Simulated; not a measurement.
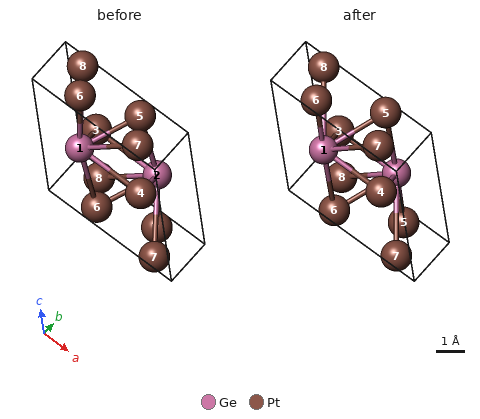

The structure of crystalline GePt₃ (set up in C2/m) before (left) and after (right) a relaxation, at one scale.

Style: ball-and-stick. Shown: the cell of the calculation, slightly off an axis.

All numbers below come from an electronic-structure code, DFT PBE, scalar-relativistic, plane waves, PAW. Set-up: plane-wave cutoff 420 eV; k-point mesh 8 × 8 × 10; occupations gaussian; smearing width 0.1 eV; no spin polarisation; cell and atoms relaxed; force threshold 0.005 eV/Å; at most 80 steps.

Question: Summarise the run.

Answer: Over 6 accepted moves (9 points after the start) the energy falls by 12.4 meV per atom. Largest force component: 0.17 eV/Å at the start, 0.0023 eV/Å at the end. The pressure goes from 5.23 to −0.01 GPa. The line search rejected the trial steps at points 1, 5 of the run, counted from 0. The SCF was repeated once at an unchanged geometry on a basis and grid sized afresh for the cell, which shifted the energy by 0.2 meV per atom at most. The largest moves relative to the cell, 0.20 Å, are those of Pt5 and Pt6. Pt5 goes roughly along [2 2 3]. By element the largest moves are Pt 0.20 Å, Ge 0.18 Å. Cell: a = b 5.535 → 5.623 Å (+1.6 %), c 5.588 → 5.536 Å (−0.9 %), α 119.6° → 119.5°, β 119.6° → 119.5°. Volume +2.7 %. Among the contacts that change: Ge1–Pt3 2.779 → 3.038 Å, Ge1–Pt3 (another image) 2.756 → 2.585 Å, Ge1–Pt5 2.502 → 2.630 Å, Ge1–Pt5 (another image) 3.139 → 3.201 Å. Bond angles that change, for instance: Ge1–Pt6–Ge1 167.1° → 178.5°, Ge1–Pt6–Ge2 86.8° → 78.1°, Ge1–Pt8–Ge2 106.2° → 103.5°. The space group stays C2/m (No. 12).

The PBE cell relaxation behind this (8 atoms in its input) took 2.7 min of wall time on 8 threads of Arm Neoverse V1, with a peak memory of 1.7 GiB. Command: `dft run input.yaml --threads 8 --pin off --max-ram 15360MiB --backend cpu --events-out ev --progress --plain --runs-dir out`. The host was shared, so the time is rough. The program was a development build.
